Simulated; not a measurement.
## A series of single points on Ta2N

System: Ta2N (P-1, 3 atoms in the cell).
Method: DFT LDA, scalar-relativistic, plane waves, PAW, PAW set soft_1, no spin polarisation.

The 6 runs differ only in the geometry, by a strain of the cell at fixed fractional positions. Against run 4, the strain is εzz = η. The structure derives from a Materials Project entry.

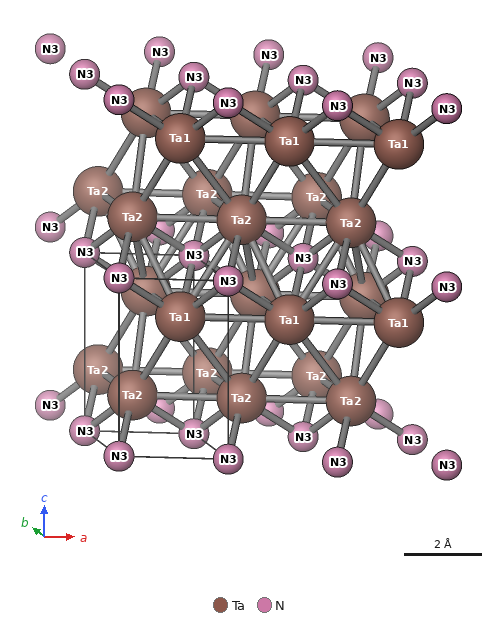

Figure 1. The structure of run 4 (ball-and-stick view of the cell of the calculation, set on other vectors, repeated 3 × 2 × 2, seen slightly off an axis; atoms are numbered from 1 in the order of the input). An atom can appear more than once, as a periodic image.

**Input of run 4**
```yaml
crystal:
  lattice:
    - [3.0618406011, -0.214328842, 0.0]
    - [-1.7165345226, 2.7587961639, 0.0]
    - [0.0, 0.0, 4.787162675]
  atoms:
    - { symbol: Ta, position: [0.6666666667, 0.3333333333, 0.7466885012] }
    - { symbol: Ta, position: [0.3333333333, 0.6666666667, 0.2533114988] }
    - { symbol: "N", position: [0.0, 0.0, 0.0] }
basis:
  ecutwfc: 520.0
kpoints:
  mp_grid: { grid: [15, 15, 8] }
hamiltonian:
  xc: lda
  pseudopotentials: { kind: paw, paw: { folder: soft_1 } }
scf:
  occupations: { method: gaussian, width: 0.15 }
output:
  forces: true
  stress: true
  eigenvalues: true
```

Command:
```bash
dft run input.yaml --threads 2 --pin off --max-ram 4096MiB --backend cpu --events-out ev --progress --plain --runs-dir out
```

Run 2 differs from it as follows:
```diff
-    - [0.0, 0.0, 4.787162675]
+    - [0.0, 0.0, 4.5636021781]
```

**Results, with one run withheld**

| run | strain parameter η (%) | free energy per atom, from the lowest run given (meV) | pressure (GPa) |
| --- | --- | --- | --- |
| 1 | −7.0000 | 138.17 | 33.65 |
| 2 | −4.6700 | ? | ? |
| 3 | −2.3300 | 20.38 | 13.52 |
| 4 | 0.0000 | 0.00 | 5.22 |
| 5 | 2.3300 | 1.02 | −2.05 |
| 6 | 4.6700 | 20.63 | −8.42 |

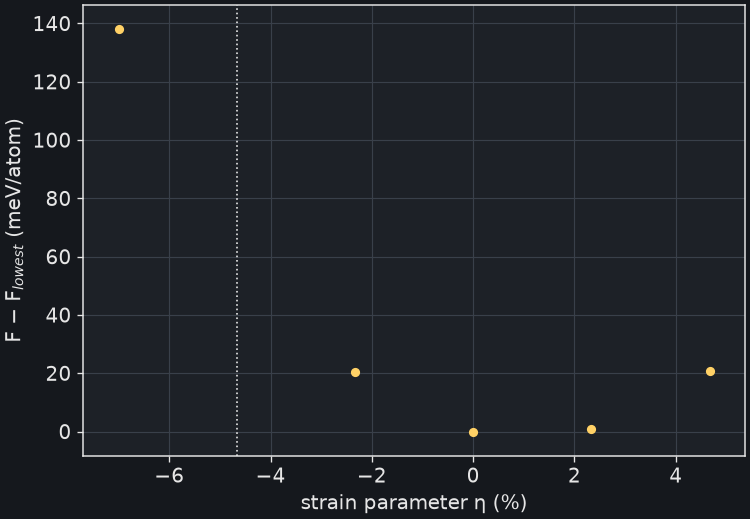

Figure 2. Free energy per atom of the runs given; the dotted line marks run 2.

What should run 2 give?

A cubic polynomial in the coordinate, fitted to the 5 runs given, misses them by at most 0.02 meV per atom. With x = η + 0.4660, it reads F = 2.2473 − 5.8041 x + 2.033 x² − 0.040153 x³ (meV per atom). At run 2 it gives 65.56 meV per atom, and the run itself gives 65.40. The fit has its minimum at η = 1.0276 %.

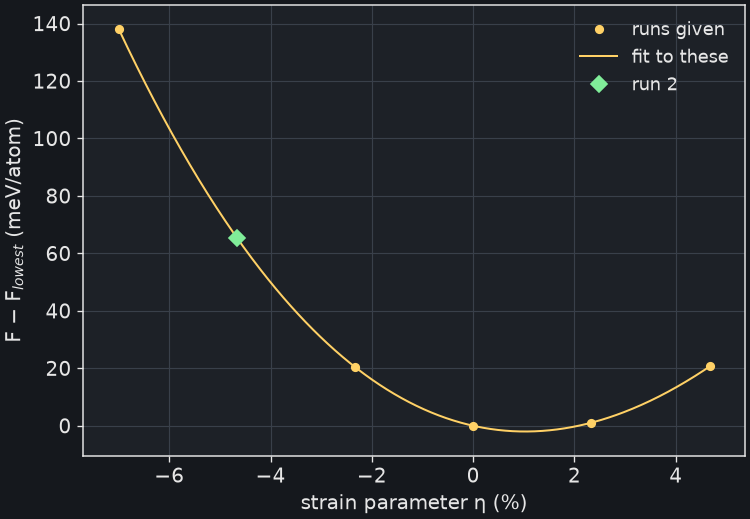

Figure 3. The fit and the withheld run.

**Output, shortened to warnings, some set-up lines, iterations and results (run 2)**
```
Warning: [file] the record states the generating functional pbe (its physics header spells it `PBE`), which answers neither for hamiltonian.xc's functional nor for the lda family's — results may be inconsistent (PPs are generated against a specific XC)
Warning: [file] the record states the generating functional pbe (its physics header spells it `PBE`), which answers neither for hamiltonian.xc's functional nor for the lda family's — results may be inconsistent (PPs are generated against a specific XC)
Basis set: ecut = 520 eV, 989 PW (Γ)
Symmetry: 2 space group operations
k-points: 901 of 1800
Initial density: superposition of atomic densities (chi_scale 0.1, normalization cell, long waves kept (reshape's long-wave potential 0.03 eV rms))
[...]
SCF iter   1: F=—  HF=-19743.629634 eV  |F-HF|=—  |Δ(HF+E_count)|=         —  Δρ=5.51e-2  dr2=2.63e0  ethr=3.10e-3  ⟨swp⟩=5.0  Hψ=72949  notcnv=0
SCF iter   2: F=—  HF=-19743.231755 eV  |F-HF|=—  |Δ(HF+E_count)|=   3.98e-1  Δρ=3.33e-2  dr2=1.04e0  ethr=3.10e-3  ⟨swp⟩=2.0  Hψ=28992  notcnv=0  defer=169
SCF iter   3: F=—  HF=-19742.945962 eV  |F-HF|=—  |Δ(HF+E_count)|=   2.86e-1  Δρ=8.47e-3  dr2=5.23e-2  ethr=3.10e-3  ⟨swp⟩=2.4  Hψ=29163  notcnv=0  defer=169
SCF iter   4: F=—  HF=-19742.934303 eV  |F-HF|=—  |Δ(HF+E_count)|=   1.17e-2  Δρ=2.91e-3  dr2=2.82e-3  ethr=1.69e-4  ⟨swp⟩=1.2  Hψ=25750  notcnv=0  defer=158
SCF iter   5: F=—  HF=-19742.933419 eV  |F-HF|=—  |Δ(HF+E_count)|=   8.84e-4  Δρ=3.73e-4  dr2=4.39e-5  ethr=9.09e-6  ⟨swp⟩=2.0  Hψ=23772  notcnv=0  defer=158
SCF iter   6: F=—  HF=-19742.933408 eV  |F-HF|=—  |Δ(HF+E_count)|=   1.06e-5  Δρ=9.08e-5  dr2=3.26e-6  ethr=1.42e-7  ⟨swp⟩=2.5  Hψ=27386  notcnv=0  defer=158
SCF iter   7: F=-19742.933407 eV  HF=-19742.933407 eV  |F-HF|=4.07e-8  |Δ(HF+E_count)|=   8.63e-7  Δρ=1.54e-5  dr2=9.11e-8  ethr=3.23e-10  ⟨swp⟩=5.7  Hψ=84210  notcnv=0
SCF 1 converged in 7 iterations: F = -19742.933407 eV  dr2 = 9.11e-8
SCF converged after 7 iterations
Free energy (F): -19742.933407 eV
Harris-Foulkes:  -19742.933407 eV  (|F-HF|=4.07e-8)
Internal energy: -19742.920047 eV  (E = F + TS)
E sigma→0 (E₀):  -19742.926727 eV
Entropy (-TS):   -0.013360 eV (-4.453 meV/atom)
Fermi energy:    21.259713 eV
--- Per-component energies (eV) ---
  E_band       = -125.437415
  E_kinetic    = 928.496744
  E_local      = -1130.139537  (includes V_loc(G=0)·N_el)
  E_nonlocal   = 25.473037
  E_hartree    = 418.772627
  E_xc         = -700.832937
  E_vxc        = -549.354298  (∫ρ·V_xc dr)
  E_paw        = -16235.405530  (= ΣΔE_a)
  E_vpaw       = -237.461432  (= ΣTr[D̂ρ^β])
  E_aug_tail   = 0.000052  (compensation charges beyond the density's cutoff)
  E_ewald      = -3049.882541
  E_core_change = 0.598038  (= ΣΔE_core)
  E_smearing   = -0.013360  (= −TS)
  E_closure    = 0.000000  (closes the sum)
  Σ components = -19742.933407   (vs F -19742.933407, Δ=0.00e0)
--- Forces (eV/Å), atoms counted from 1 ---
  atom   1  Ta     0.23232387     0.05043900    -0.44936919
  atom   2  Ta    -0.23232387    -0.05043900     0.44936919
  atom   3  N      0.00000000     0.00000000     0.00000000
  max |Σ_I F_I| component: 0.00e0 eV/Å
--- Stress (GPa, compression-positive) ---
       18.998452      26.041405     -10.537001
       26.041404      18.921383      -1.713327
      -10.537001      -1.713328      31.052667
  P = ⅓ Tr σ = 22.9908 GPa (229.908 kbar)
```

Warnings of the run: the PAW datasets were made with another functional. Spin–orbit coupling is left out, which matters for Ta. The cell holds an odd number of electrons but the run has no spin polarisation.

Time and hardware: 6 timed runs behind this (LDA single point; inputs of 3 atoms) took 37 to 43 s of wall time each (median 39 s), on 2 threads of Arm Neoverse N1. The hosts were shared, so the times are rough. The program was a development build.
